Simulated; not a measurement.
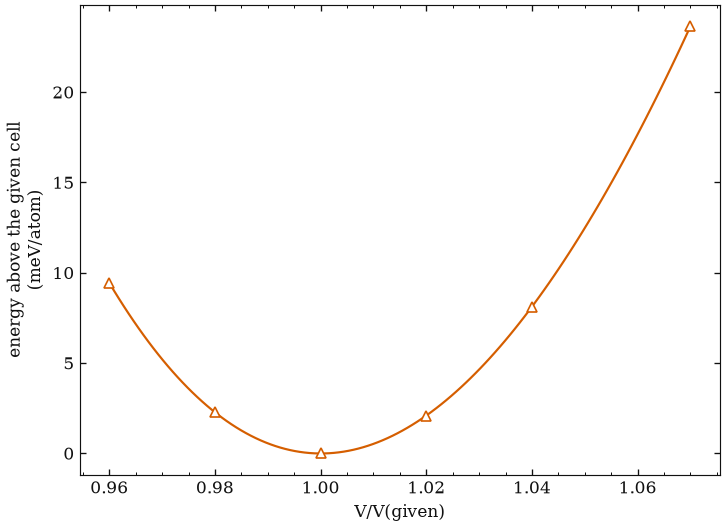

The plot gives the computed energy above the given cell against V/V(given) for LaSF, space group P4/nmm (No. 129).

Structure:
```yaml
crystal:
  lattice:
    - [4.05844, 0.00000, 0.00000]
    - [0.00000, 4.05844, 0.00000]
    - [0.00000, 0.00000, 7.01903]
  atoms:
    - { symbol: La, position: [0.50000, 0.00000, 0.23167] }
    - { symbol: La, position: [0.00000, 0.50000, 0.76833] }
    - { symbol: S, position: [0.50000, 0.00000, 0.64949] }
    - { symbol: S, position: [0.00000, 0.50000, 0.35051] }
    - { symbol: F, position: [0.00000, 0.00000, 0.00000] }
    - { symbol: F, position: [0.50000, 0.50000, 0.00000] }
```

Computed with an electronic-structure code: plane-wave density functional theory, PAW datasets, Gaussian smearing 0.05 eV: equation of state, the given cell scaled in volume with shape and atoms relaxed at each volume (as far as symmetry leaves them free); third-order Birch-Murnaghan fit. Level: PBE, spin-orbit.

- PAW set: soft_2
- wave cutoff: 420 eV
- k mesh: 6×6×4
- symmetry use: detected

V(given) is 19.27 Å³/atom.

From this curve and the settings, what does the calculation give for the pressure and gap on the k mesh at the same points?

The pressure falls from 4.062 GPa at V/V(given) 0.96 to −5.295 GPa at 1.07, and changes sign near 1.00. The gap on the k mesh stays open and runs from 1.356 eV at V/V(given) 0.96 to 1.575 eV at 1.07.

```tsv
V/V(given)	pressure (GPa)	gap on the k mesh (eV)
0.96	4.062	1.356
0.98	1.924	1.408
1.00	0.000	1.455
1.02	-1.717	1.491
1.04	-3.267	1.530
1.07	-5.295	1.575
```

Time and hardware: 6 of the runs behind this (inputs of 6 atoms) needed 36 to 75 s of wall time each (median 65 s), on 4 threads of Intel Xeon Platinum 8259CL (Skylake/Cascade Lake). Launch command: `dft run input.yaml --threads 4 --pin off --max-ram 8192MiB --backend cpu --events-out ev --progress --plain --runs-dir out`. The hosts were shared with other jobs. The program was a development build.
